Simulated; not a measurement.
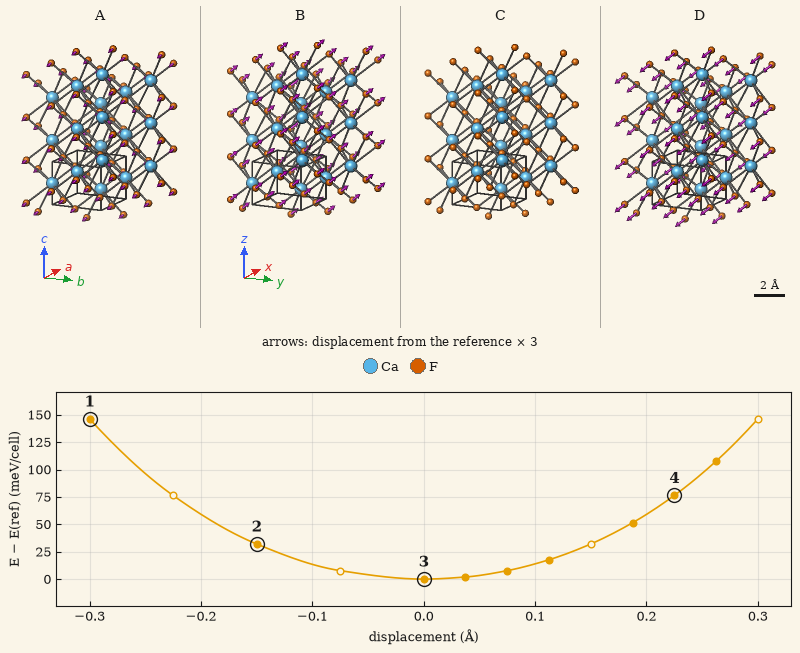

Energy scan for crystalline CaF₂ (P4/mmm), in which the whole F sublattice is shifted rigidly, along Cartesian [1 1 1], all else fixed. The frames are shuffled; the numbered points of the plot belong to them. Hollow markers are points alike by symmetry, not computed again. The picture is a ball-and-stick view of the cell of the calculation, repeated 2 × 1 × 3 with one cell outlined, seen from a free direction. Purple arrows: displacements from the reference.

The calculation used DFT r2SCAN, scalar-relativistic, plane waves, PAW. Set-up: plane-wave cutoff 500 eV; k-point mesh 6 × 6 × 8; occupations gaussian; smearing width 0.05 eV; no spin polarisation. Energies (free energies at the smearing named) are counted from the cell as listed in its source, which wasn't relaxed.

Question: Match the frames to the points.

Answer: Point 1 is frame D (the displacement −0.30 Å, 146.1 meV/cell); 2 is frame A (the displacement −0.15 Å, 32.1 meV/cell); 3 is frame C (the displacement 0.00 Å, 0.0 meV/cell); 4 is frame B (the displacement 0.225 Å, 76.3 meV/cell). Of the computed points the lowest is at the displacement 0.00 Å, 0.0 meV/cell. The end points stand at 146.1 meV/cell (−0.30 Å) and 146.1 meV/cell (0.30 Å). The curvature at zero is about 2.7 eV/Å² per cell. The well is symmetric. At the highest point the shortest interatomic distance is 2.17 Å, against 2.41 Å in the reference. The distortion takes the space group from P4/mmm to Cm.

Cost: 9 of the runs behind this (r2SCAN single point; inputs of 3 atoms) took 4.4 to 9.8 s of wall time each (median 7.6 s), on one thread of Arm Neoverse V2 or Intel Xeon Platinum 8488C (Sapphire Rapids). Launch command: `dft run input.yaml --threads 1 --pin off --max-ram 2560MiB --backend cpu --events-out ev --progress --plain --runs-dir out`. The hosts were shared with other jobs. The program was a development build.
